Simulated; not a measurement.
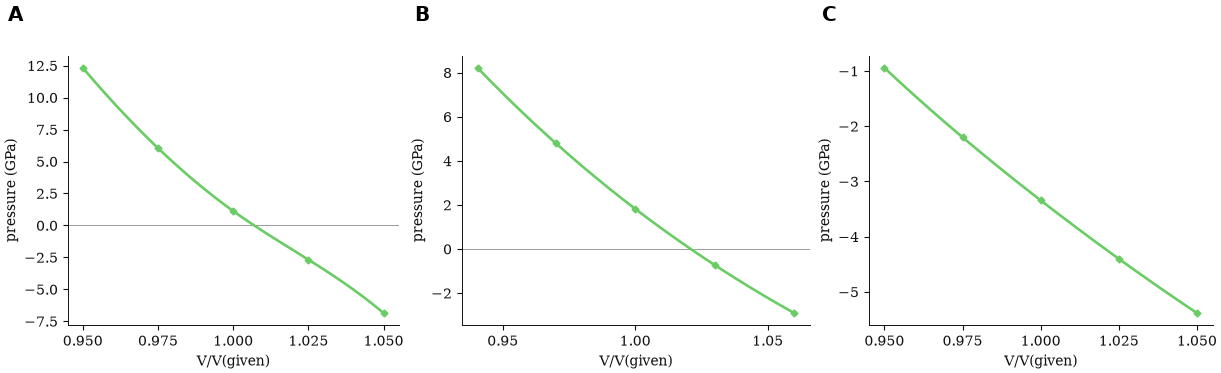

Each panel shows the pressure against V/V(given) for one of these solids: PaO, Fm-3m (No. 225), 14.9 Å³/atom; Th, Im-3m (No. 229), 34.7 Å³/atom; ThTe, Pm-3m (No. 221), 28.0 Å³/atom.

Method: periodic Kohn-Sham DFT of a crystal at fixed atoms, scaled to the stated factor times the given cell; pressure positive in compression, energy less spherical unpolarised free atoms. Level: PBE, no spin-orbit coupling.

### Which panel belongs to which solid?

A is PaO (pressure from −6.9 GPa to 12.3 GPa); B is ThTe (pressure from −2.9 GPa to 8.2 GPa); C is Th (pressure from −5.383 GPa to −0.944 GPa).

For PaO, limits of the calculation: no spin-orbit coupling on heavy atoms; open f shell, the state may not be the lowest.

For Th, limits of the calculation: no spin-orbit coupling on heavy atoms; the volumes run don't bracket the minimum of the energy, so any equilibrium value is extrapolated.

For ThTe, limits of the calculation: no spin-orbit coupling on heavy atoms.

Run times: 15 timed runs behind this needed 2.6 to 17 s of wall time each (median 5 s), on one thread of Intel Xeon Platinum 8488C (Sapphire Rapids), where recorded. Some hosts were shared with other jobs. The program was a development build.
